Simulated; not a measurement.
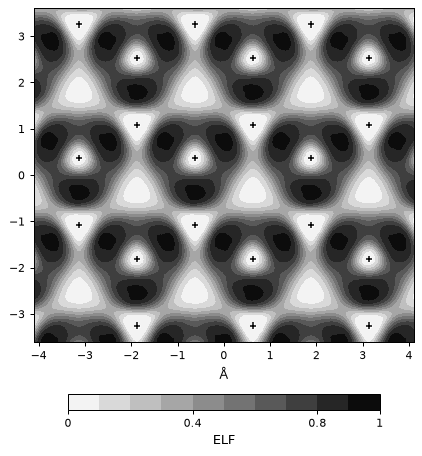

The electron localisation function on a plane through atoms (crosses mark nuclei in the plane).

Computed with an electronic-structure code, DFT PBEsol, scalar-relativistic, plane waves, PAW.

Candidates:
A. CdTe (slab), a = 4.59 Å, b = 4.59 Å, c = 26.36 Å, α = 90.00°, β = 90.00°, γ = 90.00°. 
B. BN, a = 2.50 Å, b = 2.50 Å, c = 10.44 Å, α = 90.00°, β = 90.00°, γ = 120.00°. Space group R3m; a cell that goes back to a database of computed crystals (as listed there, or changed since), not necessarily the ambient phase.
C. MoS (slab), a = 3.12 Å, b = 3.12 Å, c = 21.09 Å, α = 90.00°, β = 90.00°, γ = 120.00°. Not relaxed (largest force 1.8 eV/Å); computed without spin polarisation.

**Which system is this?**

Candidate B: BN on the (001) plane of the conventional cell, which holds B and N. B–N (1.45 Å): the ELF peaks at about 0.95 between the atoms; a polar covalent bond.

Cost: 3 timed runs behind this (inputs of 2 to 8 atoms) needed 5.8 s to 3.1 min of wall time each, on one thread of Arm Neoverse V2 or Intel Xeon 6975P-C (Granite Rapids). The hosts were shared, and the program was a development build.
